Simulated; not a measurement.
# Calculations on ZrPbO$_{3}$

## 1. Relaxation

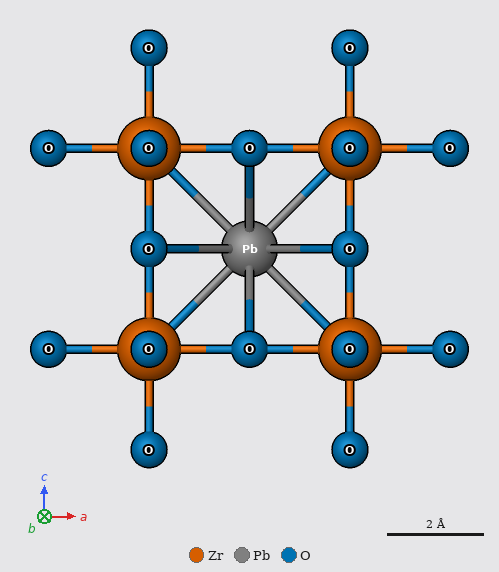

Starting structure of a crystal of ZrPbO₃ (set up in Pm-3m). Style: ball-and-stick. Shown: the cell of the calculation, along the b axis.

All numbers below come from DFT PBEsol, scalar-relativistic, plane waves, PAW.

Input
```yaml
crystal:
  lattice:
    - [4.208933, 0.0, 0.0]
    - [0.0, 4.208933, 0.0]
    - [0.0, 0.0, 4.208933]
  atoms:
    - { symbol: Zr, position: [0.0, 0.0, 0.0] }
    - { symbol: Pb, position: [0.5, 0.5, 0.5] }
    - { symbol: O, position: [0.5, 0.0, 0.0] }
    - { symbol: O, position: [0.0, 0.0, 0.5] }
    - { symbol: O, position: [0.0, 0.5, 0.0] }
basis:
  ecutwfc: 420
kpoints:
  mp_grid: { grid: [6, 6, 6] }
hamiltonian:
  xc: pbesol
scf:
  occupations: { method: gaussian, width: 0.02 }
output:
  forces: true
  stress: true
  eigenvalues: true
  write_density: true
  write_potential: true
  elf: true
  volumetric_format: npy
relax:
  adjacent_minimum: "off"
  f_tol: 0.005
  max_steps: 80
  cell: { stress_tol: 0.05 }
```

Command:
```bash
dft run input.yaml --threads 2 --pin off --max-ram 5120MiB --backend cpu --events-out ev --progress --plain --runs-dir out
```

Q: What does the optimiser find from here?

A: No atom moves by more than 0.005 Å relative to the cell. Cell: a = b = c 4.209 → 4.141 Å (−1.6 %). Volume −4.7 %. Some distances before and after: Pb2–O3 2.976 → 2.928 Å, Zr1–O3 2.104 → 2.071 Å. The space group stays Pm-3m (No. 221). Over 4 accepted moves (6 points after the start) the energy falls by 85.8 meV per cell of the calculation. All forces vanish by symmetry, so only the cell relaxes. Pressure: −7.41 GPa at the start and 0.00 GPa at the end. The SCF was repeated twice at an unchanged geometry on a basis and grid sized afresh for the cell, which shifted the energy by 8.9 meV per cell of the calculation at most.

The end point in the same view:

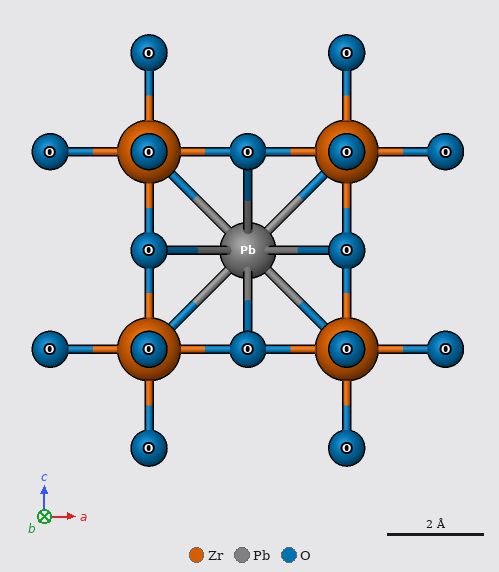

## 2. Relaxation

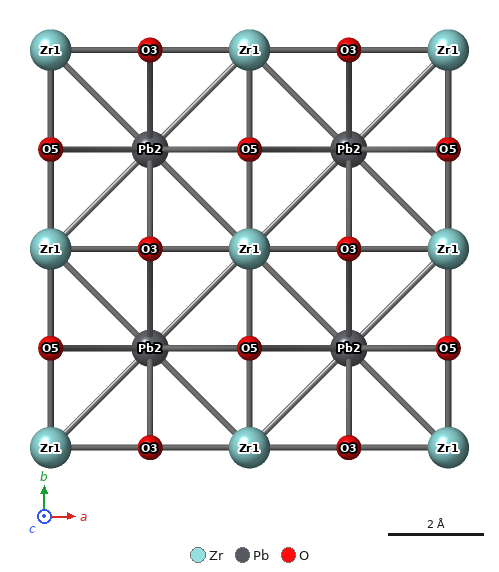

Starting structure of a crystal of ZrPbO₃ (set up in Pm-3m). The picture is a ball-and-stick view of the cell of the calculation, repeated 2 × 2 × 1 with one cell outlined, seen along the c axis.

The calculation used DFT PBEsol, scalar-relativistic, plane waves, PAW; settings changed.

The input:
```yaml
crystal:
  lattice:
    - [4.208933, 0.0, 0.0]
    - [0.0, 4.208933, 0.0]
    - [0.0, 0.0, 4.208933]
  atoms:
    - { symbol: Zr, position: [0.0, 0.0, 0.0] }
    - { symbol: Pb, position: [0.5, 0.5, 0.5] }
    - { symbol: O, position: [0.5, 0.0, 0.0] }
    - { symbol: O, position: [0.0, 0.0, 0.5] }
    - { symbol: O, position: [0.0, 0.5, 0.0] }
basis:
  ecutwfc: 420
kpoints:
  mp_grid: { grid: [6, 6, 6] }
hamiltonian:
  xc: pbesol
scf:
  occupations: { method: gaussian, width: 0.02 }
  lower_state_search: "off"
output:
  forces: true
  eigenvalues: true
  stress: true
relax:
  adjacent_minimum: "off"
  f_tol: 0.005
  max_steps: 80
  cell: { stress_tol: 0.05 }
```

Launched with:
```bash
dft run input.yaml --threads 2 --pin off --max-ram 5120MiB --backend cpu --events-out ev --progress --plain --runs-dir out
```

Predict the outcome.

Answer. After 4 accepted moves (6 points after the start) the energy has fallen by 17.2 meV per atom. All forces vanish by symmetry, so only the cell relaxes. Pressure: −7.41 GPa at the start and 0.00 GPa at the end. At 2 points the geometry stayed and the basis and grid were re-selected for the new cell (energy shift of 1.8 meV per atom at most each time). No atom moves by more than 0.005 Å relative to the cell. Cell: a = b = c 4.209 → 4.141 Å (−1.6 %). Volume −4.7 %. Some distances before and after: Pb2–O3 2.976 → 2.928 Å, Zr1–O3 2.104 → 2.071 Å. The space group stays Pm-3m (No. 221). Cost: 6 s on 2 threads of Intel(R) Xeon(R) 6975P-C (Granite Rapids), on a shared host, peak memory 0.42 GiB.

After the run, drawn alike:

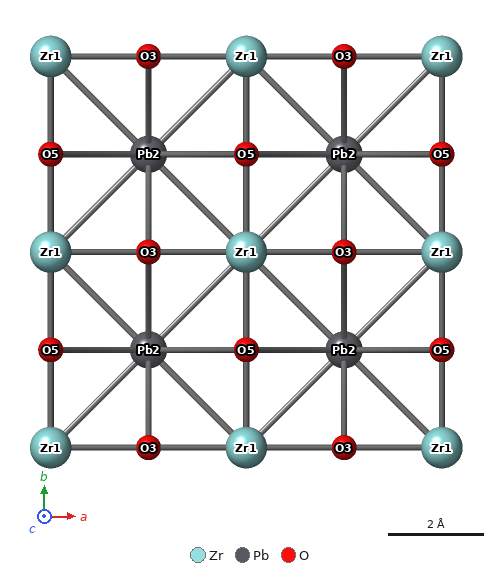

## 3. Scan

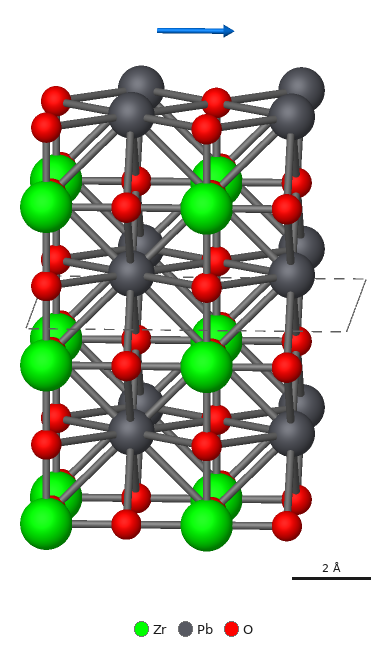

A crystal of ZrPbO$_{3}$ (Pm-3m): the crystal above a cut along the (1 0 0) plane of the conventional cell (between a plane of O/Zr below and one of O/Pb above, 2.07 Å apart) is slid rigidly by fractions of an in-plane lattice vector 4.14 Å long (a generalised stacking fault). One cut stands in each cell, which starts 12.4 Å high; nothing is relaxed, and the dashed outline marks the cut, the arrow on top the direction of slip. The picture shows the perfect crystal around the cut (dashed). Style: ball-and-stick. Shown: the layers on both sides of the cut, from the side, nearly along the cut plane.

Level of theory: DFT PBEsol, scalar-relativistic, plane waves, PAW. Settings: plane-wave cutoff 420 eV; k-point mesh 7 × 7 × 3; occupations gaussian; smearing width 0.05 eV; no spin polarisation. Energies (free energies at the smearing named) are counted from the relaxed crystal.

```
Zr Pb O
1.0
     0.00000   -4.14129    0.00000
     0.00000    0.00000   -4.14129
    12.42386    0.00000    0.00000
Zr Pb O
3 3 9
Direct
  0.00000 0.00000 0.33333
  0.00000 0.00000 0.66667
  0.00000 0.00000 0.00000
  0.50000 0.50000 0.16667
  0.50000 0.50000 0.50000
  0.50000 0.50000 0.83333
  0.00000 0.00000 0.16667
  0.00000 0.00000 0.50000
  0.00000 0.00000 0.83333
  0.00000 0.50000 0.33333
  0.00000 0.50000 0.66667
  0.00000 0.50000 0.00000
  0.50000 0.00000 0.33333
  0.50000 0.00000 0.66667
  0.50000 0.00000 0.00000
```

Question: Predict the energy profile (the slip: 0.00, 0.10, 0.20, 0.30, 0.40, 0.50, 0.60, 0.70, 0.80, 0.90, 1.00).

Answer:
| slip (fraction of the lattice vector) | γ (mJ/m²) |
| --- | --- |
| 0.00 | 0 |
| 0.10 | 218 |
| 0.20 | 969 |
| 0.30 | 2239 |
| 0.40 | 3546 |
| 0.50 | 4108 |
| 0.60 | 3546 |
| 0.70 | 2239 |
| 0.80 | 969 |
| 0.90 | 218 |
| 1.00 | 0 |

Points that are alike by symmetry were computed once.

The curve starts and ends at zero, since a full lattice vector restores the crystal. Its highest computed point is 4108 mJ/m² at slip 0.50, which the unstable stacking-fault energy of this rigid path equals or slightly exceeds. No local minimum shows among the points, so there is no metastable fault on this line. The path is symmetric about half-way. Relaxation across the fault would lower the values.

As a plot (hollow markers are points alike by symmetry):

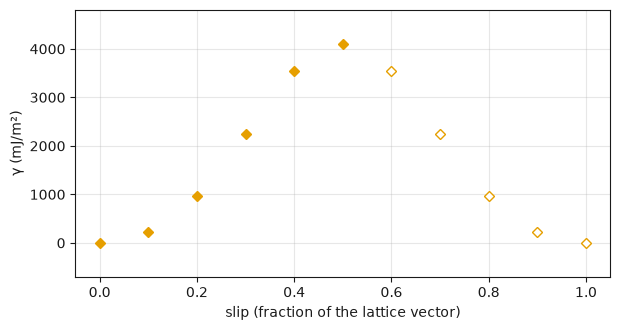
